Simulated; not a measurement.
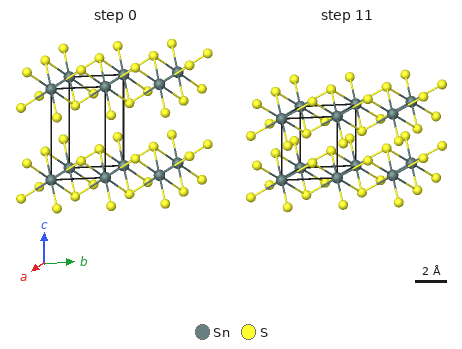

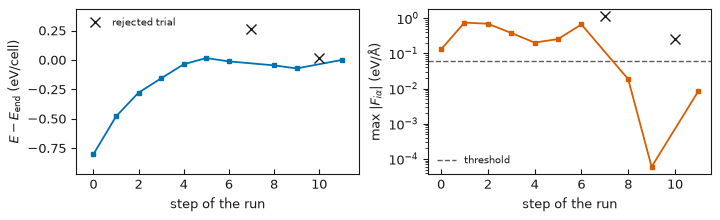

First and last geometry of a relaxation of solid SnS2 (set up in P-3m1) (coarse preliminary run), with the history of the run. A ball-and-stick model of the cell of the calculation, repeated 1 × 2 × 1 with one cell outlined, seen slightly off an axis.

Case: input drawn at random.

All numbers below come from an electronic-structure code, DFT PBE, scalar-relativistic, plane waves, PAW. Set-up: plane-wave cutoff 394.6 eV; occupations gaussian; smearing width 0.1 eV; no spin polarisation; cell and atoms relaxed; force threshold 0.06 eV/Å; at most 30 steps.

Read the history and describe the run.

Answer. The run was cut off at its time limit before the relaxation converged, so the last structure is only a point on the way. Over 9 accepted moves (11 points after the start) the energy rises by 0.802 eV per cell of the calculation. With the target pressure of 20 GPa, the enthalpy E + pV changes by −1.847 eV per cell of the calculation. Largest force component: 0.13 eV/Å at the start, 0.0085 eV/Å at the end. Pressure: 3.20 GPa at the start and 20.76 GPa at the end. The line search rejected the trial steps at points 7, 10 of the run, counted from 0. The largest moves relative to the cell, 0.36 Å, are those of S atoms. Sn stays in place. Cell: a = b 3.674 → 3.764 Å (+2.4 %), c 6.229 → 4.207 Å (−32.5 %). Volume −29.1 %. Among the contacts that change: S–S 3.928 → 2.645 Å, S–Sn 2.576 → 2.558 Å. Among the angles between lasting bonds that change: Sn–S–Sn 91.0° → 94.7°, S–Sn–S 89.0° → 85.3°, S–Sn–S 91.0° → 94.7°. The space group stays P-3m1 (No. 164). The run took about 28 core-seconds on a shared host.

Limits of the set-up: the cutoff lies below the recommended one.
